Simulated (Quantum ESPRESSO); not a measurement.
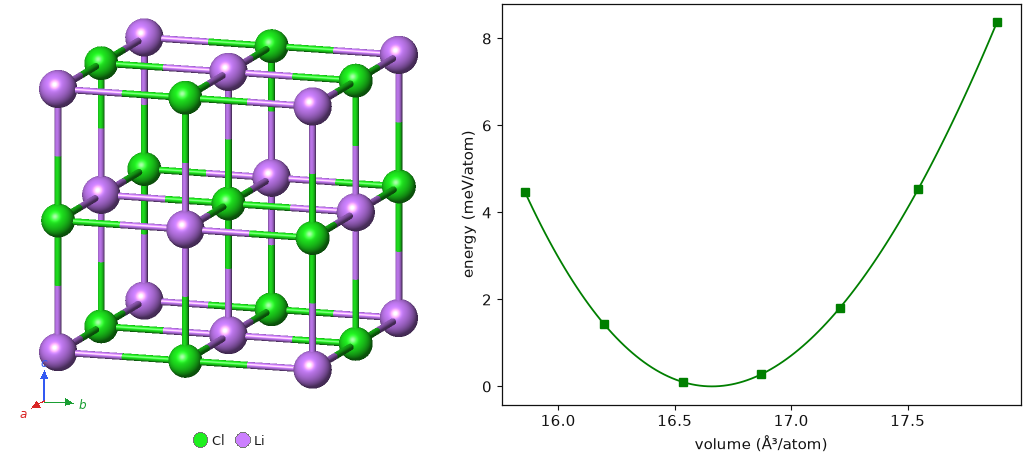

The plot gives the computed energy against volume for LiCl, space group Fm-3m (No. 225). The conventional cell is drawn beside the plot.

Starting cell:
```
Cl Li
1.0
     0.00000    2.56477    2.56477
     2.56477    0.00000    2.56477
     2.56477    2.56477    0.00000
Cl Li
1 1
Direct
  0.50000 0.50000 0.50000
  0.00000 0.00000 0.00000
```

Method: plane-wave DFT, no spin polarisation; energies at scaled volumes of the given cell, shape and fractions fixed, counted from the fit's minimum, third-order Birch-Murnaghan fit (Quantum ESPRESSO 7.5). Level: rev-vdW-DF2.

- k mesh: 9×9×9
- occupations: Fermi–Dirac
- smearing width: 0.05 eV
- potentials: PseudoDojo 0.4.1 SR PBE standard
- wave cutoff: 1007 eV
- density cutoff: 4027 eV

From this curve and the settings, what does the calculation give for the pressure at the same points?

The pressure falls from 1.85 GPa at volume 15.86 Å³/atom to −2.08 GPa at 17.88 Å³/atom, and changes sign near 16.66 Å³/atom.

| volume (Å³/atom) | pressure (GPa) |
| --- | --- |
| 15.86 | 1.85 |
| 16.20 | 1.00 |
| 16.53 | 0.25 |
| 16.87 | −0.43 |
| 17.21 | −1.04 |
| 17.55 | −1.59 |
| 17.88 | −2.08 |

Keep in mind: potentials made for another functional.

Cost: the rev-vdW-DF2 equation of state behind this (2 atoms in its input) took 9.7 min on one thread of Intel Xeon Platinum 8488C (Sapphire Rapids). The command was `OMP_NUM_THREADS=1 pw.x -in pw.in > pw.out`. The host was shared with other jobs, which can slow a run.
